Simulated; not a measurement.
Mg24O23F: single-point calculation (part 2 of 2)

Continued. System: Mg24O23F (defect cell, 48 atoms in the cell). Method: DFT PBE, scalar-relativistic, plane waves, PAW, spin-polarised; cutoff 420 eV, 2×2×2 k-mesh, Gaussian smearing of 0.05 eV, collinear spins. The structure derives from a Materials Project entry.

Log, continued
```
  k-point 0 ↑: bands = ["-67.3710", "-67.3420", "-67.3417", "-67.2580", "-66.8496", "-66.8022", "-66.7762", "-66.7757", "-66.7249", "-66.7245", "-66.7242", "-66.7238", "-66.6425", "-66.6424", "-66.6412", "-66.6410", "-66.6306", "-66.6304", "-66.6269", "-66.6268", "-66.6028", "-66.6026", "-66.5577", "-66.5577", "-34.1956", "-34.1695", "-34.1647", "-34.1146", "-34.1013", "-34.0927", "-34.0848", "-34.0843", "-34.0633", "-34.0623", "-33.9837", "-33.9821", "-33.6293", "-33.6094", "-33.6070", "-33.5859",
      "-33.5621", "-33.5608", "-33.5603", "-33.5557", "-33.5381", "-33.5344", "-33.5291", "-33.5253", "-33.5055", "-33.5052", "-33.5049", "-33.5037", "-33.4878", "-33.4848", "-33.4836", "-33.4805", "-33.4798", "-33.4787", "-33.4751", "-33.4737", "-33.4287", "-33.4254", "-33.4251", "-33.4242", "-33.4107", "-33.4106", "-33.4078", "-33.4072", "-33.4038", "-33.4035", "-33.3979", "-33.3974", "-33.3957", "-33.3957", "-33.3938", "-33.3937", "-33.3923", "-33.3893", "-33.3885", "-33.3884",
      "-33.3875", "-33.3866", "-33.3783", "-33.3781", "-33.3771", "-33.3743", "-33.3629", "-33.3614", "-33.3576", "-33.3553", "-33.3328", "-33.3322", "-33.3148", "-33.3140", "-33.3128", "-33.3126", "-18.4465", "-11.1574", "-10.8287", "-10.7738", "-10.6281", "-10.6148", "-10.5901", "-10.5670", "-10.5459", "-10.5239", "-10.5176", "-10.4746", "-10.4042", "-10.3999", "-10.3909", "-10.3889", "-10.3325", "-10.3088", "-10.2998", "-10.2991", "-10.2771", "-10.1942", "-10.1771", "-10.1555",
      "-0.3351", "-0.3316", "-0.2490", "1.8183", "1.9283", "1.9677", "2.0852", "2.0880", "2.1052", "2.3243", "2.3629", "2.3994", "2.4306", "2.4782", "2.5119", "2.5247", "2.5545", "2.5568", "2.6102", "2.6831", "2.8646", "2.9390", "2.9843", "3.0035", "3.1438", "3.1721", "3.2386", "3.3170", "3.3427", "3.4452", "3.4630", "3.7906", "3.8286", "3.8291", "3.8495", "3.8788", "3.8884", "3.9386", "3.9453", "3.9914",
      "4.0028", "4.0156", "4.0198", "4.0220", "4.0429", "4.1209", "4.1396", "4.1593", "4.2045", "4.2347", "4.2432", "4.2578", "4.2817", "4.3224", "4.3259", "4.3420", "4.3675", "4.4012", "4.4458", "4.4605", "4.4724", "4.4826", "4.4930", "4.5120", "4.5250", "4.5572", "4.5639", "4.6496", "4.6662", "4.6834", "4.7697", "5.1011", "8.3829", "10.9173", "10.9969", "11.7002", "11.9367", "11.9664", "12.1510", "12.1513",
      "12.1951", "12.2674", "12.3097", "12.3339", "12.4554", "12.4634", "12.4799", "12.7352", "13.0952", "13.2228", "13.2420"]
  k-point 1 ↑: bands = ["-67.3710", "-67.3420", "-67.3417", "-67.2580", "-66.8496", "-66.8022", "-66.7762", "-66.7757", "-66.7249", "-66.7245", "-66.7242", "-66.7238", "-66.6425", "-66.6424", "-66.6412", "-66.6410", "-66.6306", "-66.6304", "-66.6269", "-66.6268", "-66.6028", "-66.6026", "-66.5577", "-66.5577", "-34.1956", "-34.1695", "-34.1647", "-34.1146", "-34.1013", "-34.0927", "-34.0848", "-34.0843", "-34.0633", "-34.0623", "-33.9837", "-33.9821", "-33.6293", "-33.6094", "-33.6070", "-33.5859",
      "-33.5621", "-33.5608", "-33.5603", "-33.5557", "-33.5381", "-33.5344", "-33.5290", "-33.5253", "-33.5055", "-33.5052", "-33.5049", "-33.5037", "-33.4878", "-33.4848", "-33.4836", "-33.4805", "-33.4797", "-33.4787", "-33.4753", "-33.4736", "-33.4287", "-33.4254", "-33.4251", "-33.4242", "-33.4108", "-33.4106", "-33.4079", "-33.4071", "-33.4038", "-33.4034", "-33.3979", "-33.3974", "-33.3958", "-33.3956", "-33.3939", "-33.3935", "-33.3923", "-33.3893", "-33.3885", "-33.3884",
      "-33.3875", "-33.3866", "-33.3784", "-33.3781", "-33.3771", "-33.3743", "-33.3629", "-33.3614", "-33.3576", "-33.3553", "-33.3328", "-33.3322", "-33.3148", "-33.3140", "-33.3128", "-33.3126", "-18.4465", "-11.0902", "-11.0143", "-10.6443", "-10.6325", "-10.6023", "-10.5910", "-10.5390", "-10.5368", "-10.5210", "-10.4978", "-10.4750", "-10.4374", "-10.4325", "-10.4036", "-10.3726", "-10.3239", "-10.3174", "-10.3093", "-10.2968", "-10.2949", "-10.1903", "-10.1725", "-10.1547",
      "-0.3348", "-0.3303", "-0.2485", "1.9459", "2.0540", "2.0861", "2.1142", "2.1453", "2.1562", "2.2157", "2.2233", "2.2239", "2.2667", "2.3039", "2.3736", "2.3904", "2.5491", "2.5809", "2.6246", "2.7014", "2.7724", "2.9952", "3.0893", "3.1073", "3.1324", "3.3037", "3.3344", "3.4712", "3.5193", "3.5636", "3.5913", "3.6452", "3.6853", "3.8699", "3.8811", "3.8921", "3.9530", "3.9717", "3.9775", "3.9919",
      "4.0125", "4.0338", "4.0351", "4.0537", "4.0839", "4.1427", "4.1448", "4.1635", "4.2166", "4.2361", "4.2599", "4.2621", "4.2952", "4.2963", "4.3052", "4.3151", "4.3277", "4.3369", "4.3648", "4.3763", "4.4029", "4.4520", "4.4661", "4.4817", "4.4962", "4.5077", "4.5359", "4.5401", "4.5529", "4.6988", "4.8816", "5.0893", "9.1343", "9.4347", "11.5495", "11.7831", "11.8163", "11.9704", "12.2159", "12.2520",
      "12.3951", "12.4211", "12.4272", "12.4632", "12.4933", "12.5251", "12.6389", "12.6514", "12.9146", "13.0906", "13.2813"]
  k-point 2 ↑: bands = ["-67.3710", "-67.3420", "-67.3417", "-67.2580", "-66.8496", "-66.8022", "-66.7762", "-66.7757", "-66.7249", "-66.7245", "-66.7242", "-66.7238", "-66.6425", "-66.6424", "-66.6412", "-66.6410", "-66.6306", "-66.6304", "-66.6269", "-66.6268", "-66.6028", "-66.6026", "-66.5577", "-66.5577", "-34.1956", "-34.1695", "-34.1647", "-34.1146", "-34.1013", "-34.0927", "-34.0848", "-34.0843", "-34.0633", "-34.0623", "-33.9837", "-33.9821", "-33.6293", "-33.6095", "-33.6070", "-33.5858",
      "-33.5627", "-33.5605", "-33.5601", "-33.5554", "-33.5379", "-33.5347", "-33.5290", "-33.5253", "-33.5058", "-33.5047", "-33.5045", "-33.5043", "-33.4878", "-33.4849", "-33.4836", "-33.4805", "-33.4797", "-33.4787", "-33.4750", "-33.4738", "-33.4270", "-33.4269", "-33.4248", "-33.4248", "-33.4095", "-33.4094", "-33.4072", "-33.4071", "-33.4061", "-33.4061", "-33.3967", "-33.3966", "-33.3955", "-33.3954", "-33.3938", "-33.3938", "-33.3909", "-33.3908", "-33.3884", "-33.3883",
      "-33.3875", "-33.3874", "-33.3785", "-33.3784", "-33.3754", "-33.3753", "-33.3620", "-33.3619", "-33.3566", "-33.3565", "-33.3325", "-33.3325", "-33.3144", "-33.3143", "-33.3127", "-33.3127", "-18.4465", "-10.9998", "-10.9278", "-10.8034", "-10.7657", "-10.6319", "-10.5955", "-10.5727", "-10.5445", "-10.4963", "-10.4817", "-10.4703", "-10.4290", "-10.4171", "-10.3805", "-10.3770", "-10.3516", "-10.3426", "-10.2449", "-10.2409", "-10.2227", "-10.2172", "-10.1688", "-10.1684",
      "-0.3308", "-0.3284", "-0.2396", "2.0275", "2.0554", "2.1026", "2.1308", "2.1931", "2.2552", "2.2768", "2.3294", "2.3486", "2.3670", "2.4149", "2.4698", "2.4954", "2.5525", "2.5716", "2.5868", "2.5916", "2.7819", "2.8188", "2.9000", "2.9600", "3.1006", "3.2682", "3.3259", "3.3746", "3.4657", "3.5725", "3.6026", "3.6118", "3.6317", "3.6761", "3.7143", "3.7384", "3.8184", "3.8278", "3.8932", "3.9189",
      "3.9233", "3.9571", "3.9730", "3.9893", "4.0255", "4.0694", "4.0788", "4.1074", "4.1483", "4.1587", "4.1936", "4.2104", "4.2688", "4.2893", "4.3385", "4.3451", "4.3771", "4.4596", "4.5007", "4.5132", "4.5374", "4.5546", "4.5857", "4.6006", "4.6396", "4.6403", "4.7223", "4.7300", "4.7378", "4.7447", "4.8227", "4.8251", "9.8022", "9.9782", "10.8571", "10.8966", "11.8911", "11.9741", "12.0124", "12.0778",
      "12.6061", "12.6274", "12.7602", "12.7880", "12.9027", "12.9432", "12.9919", "13.0258", "13.0805", "13.1166", "13.1371"]
  k-point 7 ↓: bands = ["-67.3710", "-67.3420", "-67.3417", "-67.2579", "-66.8495", "-66.8022", "-66.7762", "-66.7757", "-66.7249", "-66.7245", "-66.7242", "-66.7238", "-66.6425", "-66.6424", "-66.6412", "-66.6410", "-66.6305", "-66.6304", "-66.6269", "-66.6268", "-66.6028", "-66.6026", "-66.5577", "-66.5577", "-34.1956", "-34.1695", "-34.1646", "-34.1145", "-34.1013", "-34.0926", "-34.0848", "-34.0843", "-34.0633", "-34.0623", "-33.9837", "-33.9821", "-33.6293", "-33.6095", "-33.6070", "-33.5858",
      "-33.5626", "-33.5605", "-33.5602", "-33.5554", "-33.5377", "-33.5348", "-33.5290", "-33.5253", "-33.5056", "-33.5053", "-33.5050", "-33.5035", "-33.4879", "-33.4847", "-33.4836", "-33.4805", "-33.4797", "-33.4787", "-33.4752", "-33.4737", "-33.4281", "-33.4256", "-33.4247", "-33.4244", "-33.4111", "-33.4101", "-33.4078", "-33.4070", "-33.4044", "-33.4041", "-33.3975", "-33.3973", "-33.3956", "-33.3952", "-33.3946", "-33.3938", "-33.3920", "-33.3898", "-33.3893", "-33.3888",
      "-33.3873", "-33.3853", "-33.3792", "-33.3780", "-33.3767", "-33.3741", "-33.3624", "-33.3613", "-33.3573", "-33.3559", "-33.3328", "-33.3323", "-33.3144", "-33.3143", "-33.3133", "-33.3122", "-18.4464", "-10.8827", "-10.8610", "-10.7904", "-10.7830", "-10.7378", "-10.7345", "-10.5823", "-10.5412", "-10.5014", "-10.4906", "-10.4897", "-10.4857", "-10.4111", "-10.3965", "-10.3513", "-10.3243", "-10.3184", "-10.2539", "-10.2480", "-10.2060", "-10.1785", "-10.1686", "-10.1136",
      "-0.3287", "-0.3255", "-0.2328", "1.9387", "1.9771", "2.0839", "2.1256", "2.3664", "2.4014", "2.4324", "2.4876", "2.5035", "2.5174", "2.5177", "2.5472", "2.5973", "2.6169", "2.6403", "2.8121", "2.8657", "2.8865", "2.9013", "2.9107", "2.9370", "2.9446", "3.0048", "3.0150", "3.0625", "3.1204", "3.2060", "3.2373", "3.2720", "3.3371", "3.3421", "3.5079", "3.5607", "3.6975", "3.8379", "3.8477", "3.9762",
      "4.0125", "4.0484", "4.0538", "4.0561", "4.0713", "4.0944", "4.1876", "4.2242", "4.2340", "4.2453", "4.2786", "4.3522", "4.3764", "4.3940", "4.4107", "4.4183", "4.4330", "4.4735", "4.4944", "4.4952", "4.5428", "4.5453", "4.5981", "4.6184", "4.6227", "4.7063", "4.7156", "4.7301", "4.7394", "4.7436", "4.8256", "4.8686", "10.4995", "10.8855", "10.9500", "11.0224", "11.1033", "11.1899", "12.0262", "12.0745",
      "12.1563", "12.2286", "12.3108", "12.4359", "12.7259", "12.7692", "13.0945", "13.1481", "13.3543", "13.3668", "13.5346"]
--- Löwdin populations: 48 sites ---
  site symbol       q [e]    m [muB]
     0     Mg      8.4889     0.0001
     1     Mg      8.4911     0.0000
     2     Mg      8.4858     0.0000
     3     Mg      8.4857     0.0000
     4     Mg      8.4842     0.0000
     5     Mg      8.4843     0.0000
     6     Mg      8.4821     0.0000
     7     Mg      8.4821     0.0000
     8     Mg      8.4842     0.0000
     9     Mg      8.4843     0.0000
    10     Mg      8.4857     0.0000
    11     Mg      8.4857     0.0000
    12     Mg      8.4986     0.0001
    13     Mg      8.4840     0.0000
    14     Mg      8.5012     0.0001
    15     Mg      8.4826     0.0000
    16     Mg      8.4820     0.0000
    17     Mg      8.4855     0.0000
    18     Mg      8.4836     0.0000
    19     Mg      8.4837     0.0000
    20     Mg      8.4820     0.0000
    21     Mg      8.4855     0.0000
    22     Mg      8.4826     0.0000
    23     Mg      8.5011     0.0001
    24      F      7.7586     0.0000
    25      O      7.4001     0.0000
    26      O      7.4069     0.0000
    27      O      7.4068     0.0000
    28      O      7.4059     0.0000
    29      O      7.4070     0.0000
    30      O      7.4047     0.0000
    31      O      7.4047     0.0000
    32      O      7.4059     0.0000
    33      O      7.4070     0.0000
    34      O      7.4067     0.0000
    35      O      7.4069     0.0000
    36      O      7.4024     0.0000
    37      O      7.4070     0.0000
    38      O      7.4025     0.0000
    39      O      7.4058     0.0000
    40      O      7.4043     0.0000
    41      O      7.4056     0.0000
    42      O      7.4044     0.0000
    43      O      7.4044     0.0000
    44      O      7.4043     0.0000
    45      O      7.4056     0.0000
    46      O      7.4058     0.0000
    47      O      7.4025     0.0000
  spilling = 0.008436 (of n_electrons = 385.000000)
--- Band densities, each state counted as filled ---
  window                                       electrons  max residual (eV)  cut levels
  e_range: [-0.25, 0.25]             1.000000 + 1.000000             1.5e-6           0
  e_range: [-1.2, 0]                 0.250000 + 0.250000             2.1e-6           0
  e_range: [0, 1.2]                  2.750000 + 2.750000             1.6e-6           0
```

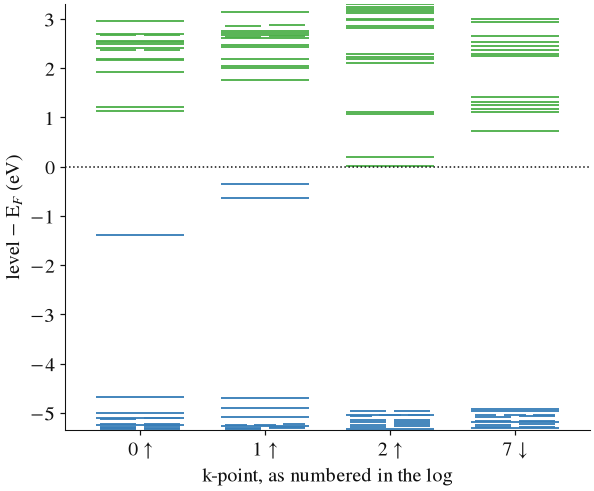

Fig. 1: Kohn–Sham levels near the Fermi level (dotted) at the few k-points that the log prints; levels within 0.02 eV of each other stand side by side. The system is metallic on the full mesh.

The run behind this (48 atoms in its input, 2 SCF iterations) took 4.9 min on 4 threads of Arm Neoverse N1, with a peak memory of 3.3 GiB. Launch command: `dft run input.yaml --threads 4 --pin off --max-ram 10240MiB --backend cpu --events-out ev --progress --plain --runs-dir out`. The host was shared, and the program was a development build.
